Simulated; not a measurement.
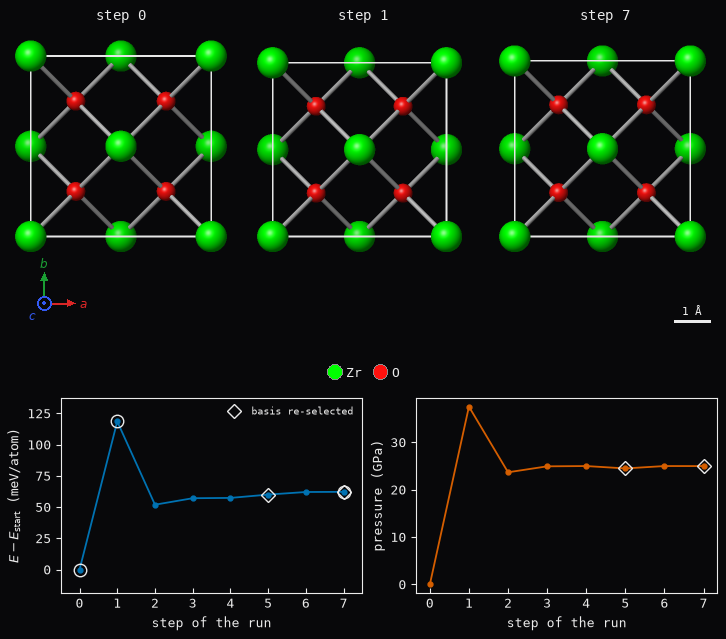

Frames of a relaxation of solid ZrO2 (set up in Fm-3m), marked on the history of the run. The picture is a ball-and-stick view of the conventional cell (4 times the calculation's cell), seen along the c axis. Lengths and directions refer to the drawn axes.

Case: relaxed at 25 GPa.

The calculation used DFT PBEsol, scalar-relativistic, plane waves, PAW.

Input
```yaml
crystal:
  lattice:
    - [0.0, 2.5320190116, 2.5320190116]
    - [2.5320190116, 0.0, 2.5320190116]
    - [2.5320190116, 2.5320190116, 0.0]
  atoms:
    - { symbol: Zr, position: [0.0, 0.0, 0.0] }
    - { symbol: O, position: [0.25, 0.25, 0.25] }
    - { symbol: O, position: [0.75, 0.75, 0.75] }
basis:
  ecutwfc: 420
kpoints:
  mp_grid: { grid: [8, 8, 8] }
hamiltonian:
  xc: pbesol
scf:
  occupations: { method: fixed }
output:
  forces: true
  stress: true
  eigenvalues: true
relax:
  adjacent_minimum: "off"
  f_tol: 0.001
  max_steps: 60
  cell: { stress_tol: 0.02, p_target: 25.0 }
```

Run as
```bash
dft run input.yaml --threads 1 --pin off --max-ram 3072MiB --backend cpu --events-out ev --progress --plain --runs-dir out
```

Q: What happens along the run?

A: The atoms keep their places relative to the cell (all moves are under 0.005 Å). The volume changes by −7.9 %, with a = b = c 5.064 → 4.927 Å (−2.7 %). Near-neighbour distances that change, for instance: Zr1–Zr1 3.581 → 3.484 Å, Zr1–O2 2.193 → 2.133 Å. The space group stays Fm-3m (No. 225). Over 5 accepted moves (7 points after the start) the energy rises by 62.3 meV per atom. With the target pressure of 25 GPa, the enthalpy E + pV changes by −71.5 meV per atom. All forces vanish by symmetry, so only the cell relaxes. Pressure: 0.00 GPa at the start and 24.99 GPa at the end. The SCF was repeated twice at an unchanged geometry on a basis and grid sized afresh for the cell, which shifted the energy by 2.7 meV per atom at most. Cost: 8.8 s on 1 thread of Arm Neoverse V1, with other jobs on the host, peak memory 0.29 GiB. Energy changes below include the shifts from bases selected anew. From step 0 to 1: volume −10.8 %, energy +119 meV per atom. From step 1 to 7: volume +3.2 %, energy −56.3 meV per atom.

```tsv
step	E − E(0), meV/atom	pressure, GPa	volume, Å³/atom	note
0	0.00	0.00	10.822	
1	118.61	37.55	9.655	
2	51.97	23.68	10.016	
3	57.16	24.94	9.981	
4	57.41	25.00	9.979	
5	60.06	24.50	9.979	same geometry, new basis
6	62.14	25.00	9.965	
7	62.27	24.99	9.965	same geometry, new basis
```
